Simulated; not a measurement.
# Al: geometry relaxation

Al (slab, 4 atoms in the cell), computed with DFT PBEsol, scalar-relativistic, plane waves, PAW, no spin polarisation.

The structure derives from an entry of the Crystallography Open Database. The input holds or restrains some coordinates. It belongs to a series of runs on one base structure; here: clean slab, lower half held.

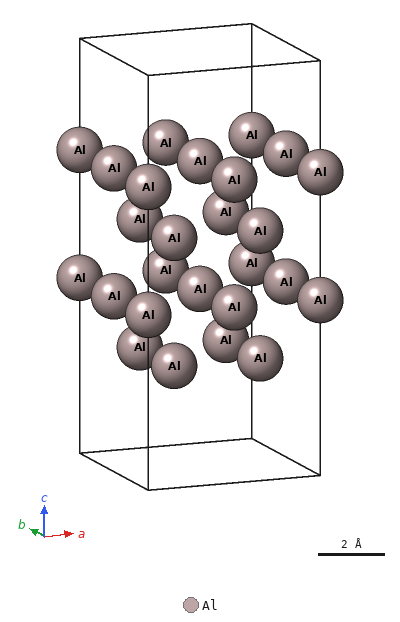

Fig. 1: The structure as given in the input (spheres-only view of the 2 × 2 repeat of the cell, with the vacuum cut short, seen slightly off an axis). An atom can appear more than once, as a periodic image.

Input file
```yaml
crystal:
  lattice:
    - [2.839427007, 0.0, 0.0]
    - [0.0, 2.839427007, 0.0]
    - [0.0, 0.0, 23.023334274]
  atoms:
    - { symbol: Al, position: [0.5, 0.5, 0.369190661] }
    - { symbol: Al, position: [0.0, 0.0, 0.456396887] }
    - { symbol: Al, position: [0.5, 0.5, 0.543603113] }
    - { symbol: Al, position: [0.0, 0.0, 0.630809339] }
basis:
  ecutwfc: 420
kpoints:
  mp_grid: { grid: [10, 10, 1] }
hamiltonian:
  xc: pbesol
scf:
  occupations: { method: gaussian, width: 0.1 }
output:
  forces: true
  eigenvalues: true
relax:
  adjacent_minimum: "off"
  f_tol: 0.03
  max_steps: 70
  constraints: [{ sites: [0, 1] }]
efield:
  axis: 3
  dipole_correction: true
```

Log
```
Engine: dft, aarch64-unknown-linux-gnu
Pseudopotentials: kind: paw
Pseudopotential: Al, paw, valence charge 3, recommended cutoff 420 eV (normal), Al.paw
Functional definition: PBEsol
  exchange = pbesol_x
  correlation = pbesol_c
Crystal: 4 atoms, lattice volume = 185.622 Å³
Basis set: ecut = 420 eV, 3641 PW (Γ), exchange–correlation on 40×40×320 points (8 copies of the dense FFT grid, shifted against one another)
Bands: 10, of which v1, the nominal top of the filled ones, is band 6 counted from 1 (5 counted from 0)
Symmetry: 8 space group operations
k-points: 21 of 100
Non-local potential: Al, projectors of the file, l = 0: 2, l = 1: 2, l = 2: 1
PAW form: soft (Blöchl's): semilocal exchange-correlation on the pseudo side does not see the compensation charge
PAW frozen core: Al, regenerated for the run's functional, and the local potential with it (the file was generated under x = pbe(κ = 0.804, μ = 0.2195149727645171), c = pbe(β = 0.06672455060314922))
PAW one-centre angular grid: Al, 110 points (default); XC on 64 Gauss nodes
Initial density: superposition of atomic densities (neutral atoms: chi_scale 0, normalization atom), corrected by the library's trained network
Initial wavefunctions: pseudopotential atomic-orbital guess
Functional: x = pbesol(κ = 0.804, μ = 0.12345679012345678), c = pbesol(β = 0.046)
SCF iter   1: F=—  HF=-2097.046325 eV  |F-HF|=—  |Δ(HF+E_count)|=         —  Δρ=1.56e-3  dr2=9.15e-3  ethr=1.77e-3  p=0.000 e·Å  D=1.33e-15 V/Å  ΔV_dip=-0.00 eV  dr2_dipole=1.43e-8  V_vac-E_F(+/−)=4.25/4.25 eV  ⟨swp⟩=8.0  Hψ=1875  notcnv=0
efield: sawtooth ramp at fractional position 0.9500 (placed from the atoms, in the widest stretch of the axis that holds none; the zero of the levels goes with the place), width 0.1000; the density the first Hamiltonian is built on has a dipole p = 0.000 e·Å; the dipole correction subtracts the counter field D = 1.33e-15 V/Å, which shifts the + side's vacuum level by -0.00 eV against the − side's; the planar-averaged density in the ramp window peaks in size at 2.5e-5 e/Å³
preconditioner: auto → LDOS  [metal: Δε(μ)=0.086 eV  Ē_g=6.301 eV  σ=0.100 eV  W_gap=0.42  n_scr=12 (ndim 8)  ℏωp=9.4 eV  f_vac=0.523  D(μ)=1.76/eV (n_scr^D=8)  β→1.0]
SCF iter   2: F=—  HF=-2097.045050 eV  |F-HF|=—  |Δ(HF+E_count)|=   1.28e-3  Δρ=4.81e-4  dr2=9.25e-4  ethr=7.62e-5  p=0.000 e·Å  D=2.30e-5 V/Å  ΔV_dip=-0.00 eV  dr2_dipole=4.42e-8  V_vac-E_F(+/−)=4.37/4.37 eV  ⟨swp⟩=2.3  Hψ=507  notcnv=0  defer=1
SCF iter   3: F=—  HF=-2097.045133 eV  |F-HF|=—  |Δ(HF+E_count)|=   8.38e-5  Δρ=1.44e-4  dr2=1.06e-4  ethr=7.70e-6  p=0.000 e·Å  D=1.39e-6 V/Å  ΔV_dip=-0.00 eV  dr2_dipole=1.09e-8  V_vac-E_F(+/−)=4.39/4.39 eV  ⟨swp⟩=2.0  Hψ=328  notcnv=0  defer=1
iter 4 did not close the SCF: its close was put off for the readings that it lacked (scf_convergence_deferred on its scf_iter line)
SCF iter   4: F=-2097.045124 eV  HF=-2097.045123 eV  |F-HF|=1.50e-6  |Δ(HF+E_count)|=   1.05e-5  Δρ=3.54e-5  dr2=3.38e-6  ethr=8.84e-7  p=-0.000 e·Å  D=-1.84e-7 V/Å  ΔV_dip=0.00 eV  dr2_dipole=1.33e-9  V_vac-E_F(+/−)=4.39/4.39 eV  ⟨swp⟩=2.5  Hψ=352  notcnv=0  defer=1
iter 5 did not close the SCF: its close was put off for the readings that it lacked (scf_convergence_deferred on its scf_iter line)
SCF iter   5: F=-2097.045125 eV  HF=-2097.045125 eV  |F-HF|=9.95e-8  |Δ(HF+E_count)|=   1.88e-6  Δρ=8.39e-6  dr2=2.49e-7  ethr=2.82e-8  p=-0.000 e·Å  D=-3.23e-7 V/Å  ΔV_dip=0.00 eV  dr2_dipole=6.04e-11  V_vac-E_F(+/−)=4.39/4.39 eV  ⟨swp⟩=2.6  Hψ=348  notcnv=0  defer=1
SCF iter   6: F=-2097.045125 eV  HF=-2097.045125 eV  |F-HF|=6.27e-9  |Δ(HF+E_count)|=   1.90e-7  Δρ=1.06e-6  dr2=2.75e-9  ethr=2.08e-9  p=-0.000 e·Å  D=-2.39e-7 V/Å  ΔV_dip=0.00 eV  dr2_dipole=3.86e-12  V_vac-E_F(+/−)=4.39/4.39 eV  ⟨swp⟩=6.0  Hψ=1103  notcnv=0
SCF 1 converged in 6 iterations: F = -2097.045125 eV  dr2 = 2.75e-9
  greatest PAW one-centre occupation: 0.478 electrons in one spin orbital (limit 2), on the Al atom at site 3 (counted from 0), in its partial waves of l = 0
relax step   1: F+E_penalty+E_count = -2097.04512493 eV  Δ(F+E_penalty+E_count) = +0.000e0 eV  max|allowed force component| = 2.050e-1 eV/Å  Δτ_max = 0.0000 Å  (6 SCF iters, dr2 threshold 2.25e-5 eV, accepted)
Initial density: handed on by an earlier stage of this run
Initial wavefunctions: those handed on with the density
iter 1 solved again at ethr=8.74e-4 eV; its pass at ethr=3.10e-3 eV (dr2=1.05e-1 eV) is discarded
SCF iter   1: F=—  HF=-2097.069835 eV  |F-HF|=—  |Δ(HF+E_count)|=         —  Δρ=2.61e-3  dr2=9.98e-2  ethr=8.74e-4  p=-0.000 e·Å  D=-2.64e-7 V/Å  ΔV_dip=0.00 eV  dr2_dipole=1.75e-2  V_vac-E_F(+/−)=4.39/4.39 eV  ⟨swp⟩=1.2  Hψ=1624  notcnv=0  defer=4
efield: sawtooth ramp at fractional position 0.9500 (handed on by an earlier solve), width 0.1000; the density the first Hamiltonian is built on has a dipole p = -0.000 e·Å; the dipole correction subtracts the counter field D = -2.64e-7 V/Å, which shifts the + side's vacuum level by +0.00 eV against the − side's; the planar-averaged density in the ramp window peaks in size at 1.4e-7 e/Å³
preconditioner: auto → LDOS  [metal: Δε(μ)=0.116 eV  Ē_g=6.184 eV  σ=0.100 eV  W_gap=0.46  n_scr=12 (ndim 8)  ℏωp=9.4 eV  f_vac=0.510  D(μ)=2.97/eV (n_scr^D=12)  β→1.0]
SCF iter   2: F=—  HF=-2097.060669 eV  |F-HF|=—  |Δ(HF+E_count)|=   9.17e-3  Δρ=1.06e-3  dr2=3.52e-2  ethr=8.31e-4  p=0.001 e·Å  D=6.64e-4 V/Å  ΔV_dip=-0.02 eV  dr2_dipole=9.90e-3  V_vac-E_F(+/−)=4.37/4.38 eV  ⟨swp⟩=1.5  Hψ=249  notcnv=0  defer=4
SCF iter   3: F=—  HF=-2097.058751 eV  |F-HF|=—  |Δ(HF+E_count)|=   1.92e-3  Δρ=4.93e-4  dr2=3.43e-3  ethr=2.93e-4  p=0.001 e·Å  D=1.12e-3 V/Å  ΔV_dip=-0.03 eV  dr2_dipole=7.00e-4  V_vac-E_F(+/−)=4.34/4.37 eV  ⟨swp⟩=1.5  Hψ=231  notcnv=0  defer=4
SCF iter   4: F=—  HF=-2097.058512 eV  |F-HF|=—  |Δ(HF+E_count)|=   2.39e-4  Δρ=7.86e-5  dr2=9.74e-5  ethr=2.86e-5  p=0.001 e·Å  D=7.71e-4 V/Å  ΔV_dip=-0.02 eV  dr2_dipole=1.32e-5  V_vac-E_F(+/−)=4.35/4.37 eV  ⟨swp⟩=2.1  Hψ=287  notcnv=0  defer=4
SCF iter   5: F=—  HF=-2097.058576 eV  |F-HF|=—  |Δ(HF+E_count)|=   6.45e-5  Δρ=3.54e-5  dr2=1.92e-5  ethr=8.12e-7  p=0.001 e·Å  D=8.89e-4 V/Å  ΔV_dip=-0.02 eV  dr2_dipole=4.05e-6  V_vac-E_F(+/−)=4.34/4.37 eV  ⟨swp⟩=2.2  Hψ=307  notcnv=0  defer=4
SCF iter   6: F=—  HF=-2097.058576 eV  |F-HF|=—  |Δ(HF+E_count)|=   6.08e-7  Δρ=1.28e-5  dr2=3.48e-6  ethr=1.60e-7  p=0.001 e·Å  D=9.01e-4 V/Å  ΔV_dip=-0.02 eV  dr2_dipole=7.11e-7  V_vac-E_F(+/−)=4.35/4.37 eV  ⟨swp⟩=1.7  Hψ=252  notcnv=0  defer=4
SCF iter   7: F=-2097.058576 eV  HF=-2097.058576 eV  |F-HF|=7.47e-8  |Δ(HF+E_count)|=   2.51e-8  Δρ=4.49e-6  dr2=1.87e-7  ethr=2.19e-8  p=0.001 e·Å  D=9.15e-4 V/Å  ΔV_dip=-0.02 eV  dr2_dipole=5.71e-8  V_vac-E_F(+/−)=4.34/4.37 eV  ⟨swp⟩=8.0  Hψ=1140  notcnv=0
SCF 2 converged in 7 iterations: F = -2097.058576 eV  dr2 = 1.87e-7
  greatest PAW one-centre occupation: 0.480 electrons in one spin orbital (limit 2), on the Al atom at site 3 (counted from 0), in its partial waves of l = 0
relax step   2: F+E_penalty+E_count = -2097.05857565 eV  Δ(F+E_penalty+E_count) = -1.345e-2 eV  max|allowed force component| = 8.455e-2 eV/Å  Δτ_max = 0.1950 Å  (7 SCF iters, dr2 threshold 2.63e-6 eV, accepted)
SCF iter   1: F=—  HF=-2097.064137 eV  |F-HF|=—  |Δ(HF+E_count)|=         —  Δρ=8.90e-4  dr2=1.17e-2  ethr=1.02e-3  p=0.001 e·Å  D=9.15e-4 V/Å  ΔV_dip=-0.02 eV  dr2_dipole=2.30e-3  V_vac-E_F(+/−)=4.35/4.37 eV  ⟨swp⟩=3.8  Hψ=939  notcnv=0  defer=5
efield: sawtooth ramp at fractional position 0.9500 (handed on by an earlier solve), width 0.1000; the density the first Hamiltonian is built on has a dipole p = 0.001 e·Å; the dipole correction subtracts the counter field D = 9.15e-4 V/Å, which shifts the + side's vacuum level by -0.02 eV against the − side's; the planar-averaged density in the ramp window peaks in size at 4.6e-7 e/Å³
preconditioner: auto → LDOS  [metal: Δε(μ)=0.019 eV  Ē_g=6.235 eV  σ=0.100 eV  W_gap=0.11  n_scr=12 (ndim 8)  ℏωp=9.4 eV  f_vac=0.516  D(μ)=2.58/eV (n_scr^D=10)  β→1.0]
SCF iter   2: F=—  HF=-2097.062627 eV  |F-HF|=—  |Δ(HF+E_count)|=   1.51e-3  Δρ=3.17e-4  dr2=2.35e-3  ethr=9.79e-5  p=0.001 e·Å  D=8.13e-4 V/Å  ΔV_dip=-0.02 eV  dr2_dipole=5.29e-4  V_vac-E_F(+/−)=4.35/4.37 eV  ⟨swp⟩=2.1  Hψ=450  notcnv=0  defer=5
SCF iter   3: F=—  HF=-2097.062462 eV  |F-HF|=—  |Δ(HF+E_count)|=   1.65e-4  Δρ=1.24e-4  dr2=1.69e-4  ethr=1.96e-5  p=0.000 e·Å  D=4.82e-4 V/Å  ΔV_dip=-0.01 eV  dr2_dipole=2.14e-5  V_vac-E_F(+/−)=4.36/4.37 eV  ⟨swp⟩=1.6  Hψ=268  notcnv=0  defer=5
SCF iter   4: F=—  HF=-2097.062472 eV  |F-HF|=—  |Δ(HF+E_count)|=   1.03e-5  Δρ=2.25e-5  dr2=1.02e-5  ethr=1.41e-6  p=0.001 e·Å  D=5.74e-4 V/Å  ΔV_dip=-0.01 eV  dr2_dipole=1.56e-6  V_vac-E_F(+/−)=4.36/4.37 eV  ⟨swp⟩=2.2  Hψ=269  notcnv=0  defer=5
SCF iter   5: F=—  HF=-2097.062529 eV  |F-HF|=—  |Δ(HF+E_count)|=   5.67e-5  Δρ=8.54e-6  dr2=1.70e-6  ethr=8.53e-8  p=0.001 e·Å  D=5.86e-4 V/Å  ΔV_dip=-0.01 eV  dr2_dipole=3.68e-7  V_vac-E_F(+/−)=4.36/4.37 eV  ⟨swp⟩=2.1  Hψ=280  notcnv=0  defer=5
SCF iter   6: F=—  HF=-2097.062529 eV  |F-HF|=—  |Δ(HF+E_count)|=   1.02e-7  Δρ=4.64e-6  dr2=1.51e-7  ethr=1.42e-8  p=0.001 e·Å  D=5.86e-4 V/Å  ΔV_dip=-0.01 eV  dr2_dipole=1.45e-8  V_vac-E_F(+/−)=4.36/4.37 eV  ⟨swp⟩=1.9  Hψ=275  notcnv=0  defer=5
iter 7 did not close the SCF: its close was put off until two iterations running show no level that it waits for move by more than its bar (scf_convergence_deferred on its scf_iter line)
SCF iter   7: F=-2097.062529 eV  HF=-2097.062529 eV  |F-HF|=1.15e-9  |Δ(HF+E_count)|=   4.76e-8  Δρ=1.13e-6  dr2=1.51e-8  ethr=8.33e-10  p=0.001 e·Å  D=5.84e-4 V/Å  ΔV_dip=-0.01 eV  dr2_dipole=4.48e-9  V_vac-E_F(+/−)=4.36/4.37 eV  ⟨swp⟩=8.1  Hψ=1179  notcnv=0
SCF iter   8: F=-2097.062529 eV  HF=-2097.062529 eV  |F-HF|=1.99e-9  |Δ(HF+E_count)|=   1.34e-8  Δρ=4.88e-7  dr2=1.03e-9  ethr=1.26e-10  p=0.001 e·Å  D=5.81e-4 V/Å  ΔV_dip=-0.01 eV  dr2_dipole=2.16e-12  V_vac-E_F(+/−)=4.36/4.37 eV  ⟨swp⟩=3.4  Hψ=767  notcnv=0
SCF 3 converged in 8 iterations: F = -2097.062529 eV  dr2 = 1.03e-9
relax step   3: F+E_penalty+E_count = -2097.06252898 eV  Δ(F+E_penalty+E_count) = -3.953e-3 eV  max|allowed force component| = 9.357e-3 eV/Å  Δτ_max = 0.0676 Å  (8 SCF iters, accepted)
```

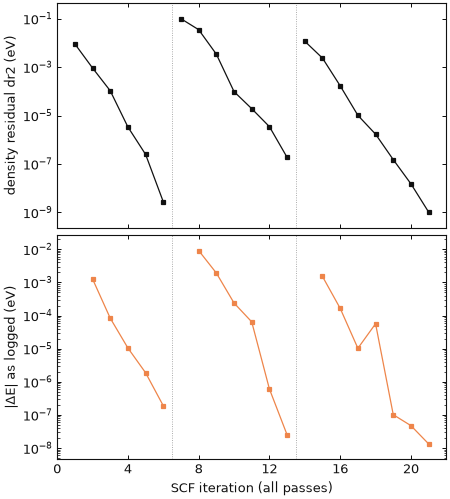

Fig. 2: Convergence of the self-consistent field: density residual dr2 and size of the energy change against the SCF iteration. The dotted lines part the SCF passes of the relaxation: geometry steps, rejected trials and re-solves on a re-selected basis. The passes take 6, 7 and 8 iterations.

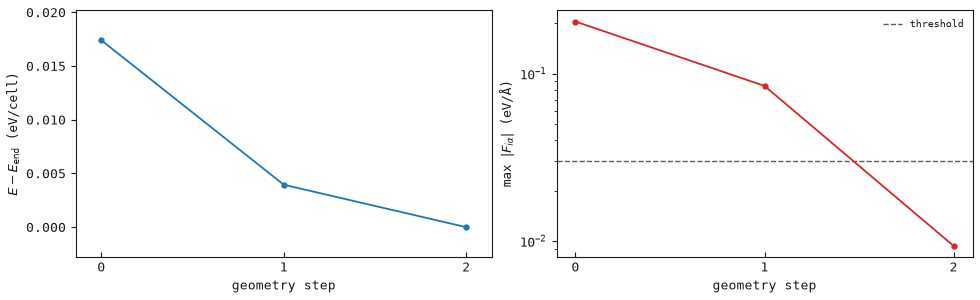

Fig. 3: Progress of the restrained relaxation, step by step (the first geometry is step 0 here and step 1 in the log).

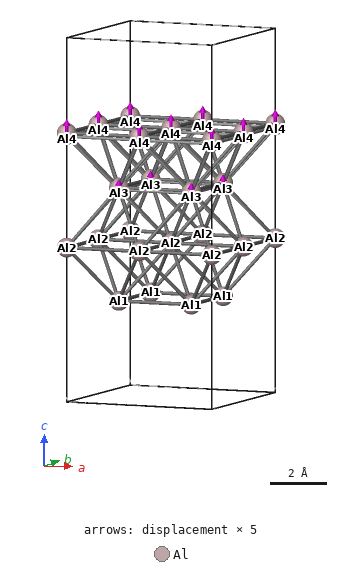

Fig. 4: Start (faint) and end (solid) with the displacements as pink arrows, magnified 5 times (ball-and-stick view of the 2 × 2 repeat of the cell, with the vacuum cut short, seen slightly off an axis). The energy falls by 17.4 meV per cell of the calculation in 2 geometry steps. The largest force component left free by the constraints goes from 0.2 to 0.0094 eV/Å. The atom that moves furthest is Al4 (0.13 Å). The cell stays as it was. Among the contacts that change: Al2–Al3 2.839 → 2.895 Å, Al3–Al4 2.839 → 2.875 Å. (Atoms are counted from 1 in the order of the input.)

```
SCF converged after 8 iterations
Free energy (F): -2097.062529 eV
Harris-Foulkes:  -2097.062529 eV  (|F-HF|=1.99e-9)
Internal energy: -2097.049316 eV  (E = F + TS)
E sigma→0 (E₀):  -2097.055922 eV
Entropy (-TS):   -0.013213 eV (-3.303 meV/atom)
Fermi energy:    0.035781 eV
Dipole field:    D = 0.000583 V/Å  (p = 0.000598 e·Å, saw-weighted, corrected)
Work function:   Φ+ = 4.3586 eV   Φ− = 4.3720 eV
Levels:          The Fermi level and band energies are counted from a zero that moves with the ramp; work functions are not
--- Per-component energies (eV) ---
  E_band       = -48.067286
  E_kinetic    = 86.432354
  E_local      = -2525.327050  (includes V_loc(G=0)·N_el)
  E_nonlocal   = 42.139012
  E_hartree    = 1237.848746
  E_xc         = -154.617470
  E_vxc        = -112.690384  (∫ρ·V_xc dr)
  E_paw        = -1818.651334  (= ΣΔE_a)
  E_vpaw       = -14.318472  (= ΣTr[D̂ρ^β])
  E_aug_tail   = -0.000010  (compensation charges beyond the density's cutoff)
  E_efield     = 0.000000  (sawtooth field / dipole correction)
  E_vefield    = -0.000357  (∫n·V_field dr)
  E_ewald      = 1035.049880
  E_core_change = 0.076556  (= ΣΔE_core)
  E_smearing   = -0.013213  (= −TS)
  E_closure    = 0.000000  (closes the sum)
  Σ components = -2097.062529   (vs F -2097.062529, Δ=0.00e0)
--- Forces (eV/Å), atoms counted from 1 ---
  atom   1  Al    -0.00000000    -0.00000000    -0.15842319
  atom   2  Al     0.00000000     0.00000000     0.15173414
  atom   3  Al     0.00000000     0.00000000     0.00935681
  atom   4  Al    -0.00000000    -0.00000000    -0.00266400
  max |Σ_I F_I| component: 3.77e-6 eV/Å
--- Band table (eV; the first three rows and the last of 21) ---
  k-point 0: bands = ["-10.5826", "-9.2629", "-7.0936", "-4.3381", "-2.0145", "1.3634", "3.4921", "4.4369", "4.6421", "5.8913"]
  k-point 1: bands = ["-10.3998", "-9.0815", "-6.9141", "-4.1594", "-1.8443", "1.5274", "3.4272", "3.6655", "4.6000", "4.6224"]
  k-point 2: bands = ["-9.8528", "-8.5387", "-6.3770", "-3.6256", "-1.3355", "0.6250", "1.8779", "2.0939", "3.9727", "4.2276"]
  k-point 20: bands = ["-2.3203", "-2.3203", "-1.1118", "-1.1118", "-0.9808", "-0.9321", "0.3883", "0.4352", "0.9341", "0.9341"]
--- Relaxed structure (3 steps of the walk, 3 accepted, 0 SCFs on fresh bases) ---
  F+E_penalty+E_count = -2097.06252898 eV   max|allowed force component| = 9.357e-3 eV/Å
  atoms:
    - { symbol: Al, position: [0.49999999999999994, 0.49999999999999994, 0.369190661] }
    - { symbol: Al, position: [0.0, 0.0, 0.4563968869999999] }
    - { symbol: Al, position: [0.49999999999999994, 0.49999999999999994, 0.5469587142744601] }
    - { symbol: Al, position: [8.715029322395137e-18, -4.747968367376542e-34, 0.6363413503683424] }
```

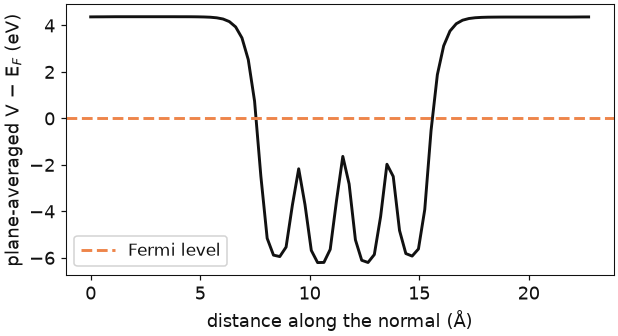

Fig. 5: Plane average of the electrostatic potential energy of an electron across the cell, from the Fermi level. The vacuum level lies 4.36 eV above the Fermi level.

Results in brief

| quantity | value |
| --- | --- |
| outcome | converged under the restraints of the input |
| electrons treated | 12 |
| free energy | −2097.0625 eV |
| work function, top face | 4.36 eV |
| work function, bottom face | 4.37 eV |
| Fermi energy | 0.036 eV |
| gap on the k-point mesh | none (metallic) |
| final volume | 185.62 Å³ |
| work function (upper face) | 4.36 eV |
| largest force (length of the vector) at the end, held atoms and coordinates included | 0.158 eV/Å |
| hardware | 1 thread of an Arm (aarch64) CPU, shared host |
| wall time | 15 s |
| peak memory | 0.34 GiB |
